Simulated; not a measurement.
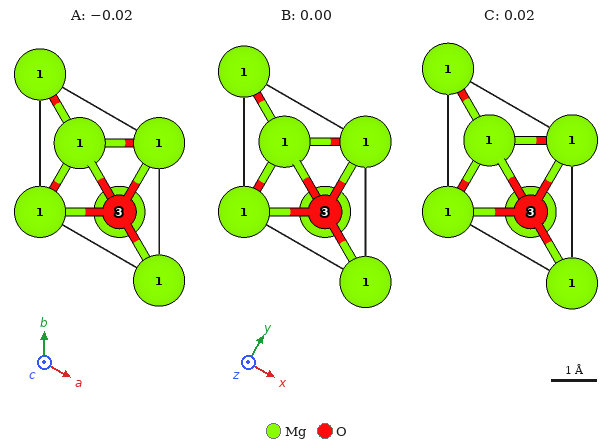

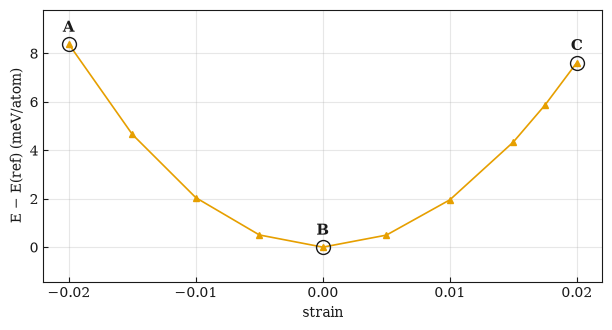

A scan of a crystal of MgO₂ (R-3m): the cell is strained equally along x and y, with the atoms kept at their fractional coordinates. x, y and z are the Cartesian axes of the input. The lettered frames are marked on the plot. A ball-and-stick model of the conventional cell (3 times the calculation's cell), repeated 1 × 1 × 1 with one cell outlined, seen along the c axis. Lengths and directions refer to the drawn axes.

Computed with DFT r2SCAN, scalar-relativistic, plane waves, PAW. Settings: plane-wave cutoff 500 eV; k-point mesh 12 × 12 × 12; occupations gaussian; smearing width 0.05 eV; no spin polarisation. Energies (free energies at the smearing named) are counted from the relaxed crystal.

What does the scan show?

Of the computed points the lowest is at the strain 0.00, 0.0 meV/atom. At the ends of the scan the energy is 8.4 meV/atom (−0.02) and 7.6 meV/atom (0.02). The curvature at zero strain, (1/V) d²E/dε², is about 640 GPa; it is C₁₁ + C₂₂ + 2C₁₂ with clamped ions. The distortion keeps the space group R-3m. At the strain −0.02 the cell of the drawing goes a 3.157 → 3.094 Å, b 3.157 → 3.094 Å.

The computed points:

| strain | E − E(ref) (meV/atom) |
| --- | --- |
| −0.0200 | 8.4 |
| −0.0150 | 4.7 |
| −0.0100 | 2.0 |
| −0.0050 | 0.5 |
| 0.0000 | 0.0 |
| 0.0050 | 0.5 |
| 0.0100 | 2.0 |
| 0.0150 | 4.3 |
| 0.0175 | 5.9 |
| 0.0200 | 7.6 |

Time and hardware: 10 of the runs behind this (r2SCAN single point; inputs of 3 atoms) took 3.2 to 4.2 s of wall time each (median 3.2 s), on one thread of AMD EPYC 9R45 (Zen 5). Launch command: `dft run input.yaml --threads 1 --pin off --max-ram 2560MiB --backend cpu --events-out ev --progress --plain --runs-dir out`. The hosts were shared, so the times are rough. The program was a development build.
